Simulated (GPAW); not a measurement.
System: K₂S (space group Fm-3m).

Calculation (GPAW 26.7.0): PAW DFT in plane waves, on a grid or in atomic orbitals, no spin polarisation; energies at scaled volumes of the given cell, shape and fractions fixed, counted from the fit's minimum, third-order Birch-Murnaghan fit. All runs: no spin polarisation.

k mesh 6×6×6; occupations Fermi–Dirac; smearing width 0.05 eV; wave cutoff 600 eV.

Settings that differ: PBEsol: potentials PAW-data-sets-made-by gpaw-setup-for-the-functional; PBE: potentials GPAW-PAW-data-sets-(gpaw-data-1.2.1).

Describe the result: the energy against volume, with one curve for each functional. The cases: PBEsol; PBE.

The fitted equilibrium volumes, smallest first, are PBEsol 32.902, PBE 34.615 Å³/atom. The fitted bulk moduli, smallest first, are PBE 18.5, PBEsol 20.1 GPa.

PBEsol:
```json
{"volume (Å³/atom)": "31.92", "energy (meV/atom)": "1.93"}
{"volume (Å³/atom)": "32.60", "energy (meV/atom)": "0.19"}
{"volume (Å³/atom)": "33.28", "energy (meV/atom)": "0.27"}
{"volume (Å³/atom)": "33.96", "energy (meV/atom)": "2.01"}
{"volume (Å³/atom)": "34.64", "energy (meV/atom)": "5.23"}
{"volume (Å³/atom)": "35.32", "energy (meV/atom)": "9.86"}
{"volume (Å³/atom)": "36.00", "energy (meV/atom)": "15.58"}
```

PBE:
```json
{"volume (Å³/atom)": "31.92", "energy (meV/atom)": "13.93"}
{"volume (Å³/atom)": "32.60", "energy (meV/atom)": "7.52"}
{"volume (Å³/atom)": "33.28", "energy (meV/atom)": "3.19"}
{"volume (Å³/atom)": "33.96", "energy (meV/atom)": "0.74"}
{"volume (Å³/atom)": "34.64", "energy (meV/atom)": "-0.02"}
{"volume (Å³/atom)": "35.32", "energy (meV/atom)": "0.83"}
{"volume (Å³/atom)": "36.00", "energy (meV/atom)": "2.96"}
```

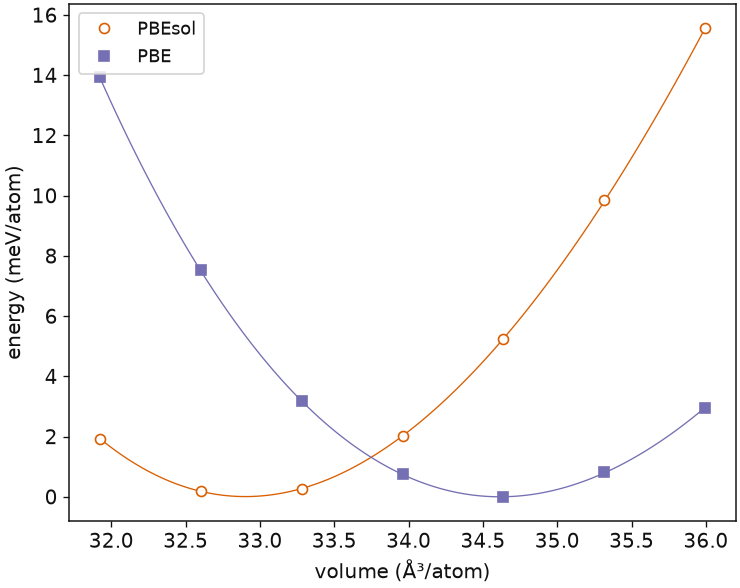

Wall time of the runs with 3 atoms in the input: PBEsol equation of state, 2.7 min on one thread of Arm Neoverse V2; PBE equation of state, 3 min on one thread of AMD EPYC 7R43 (Zen 3). This isn't a like-for-like benchmark. The hosts were shared, so the times are rough.
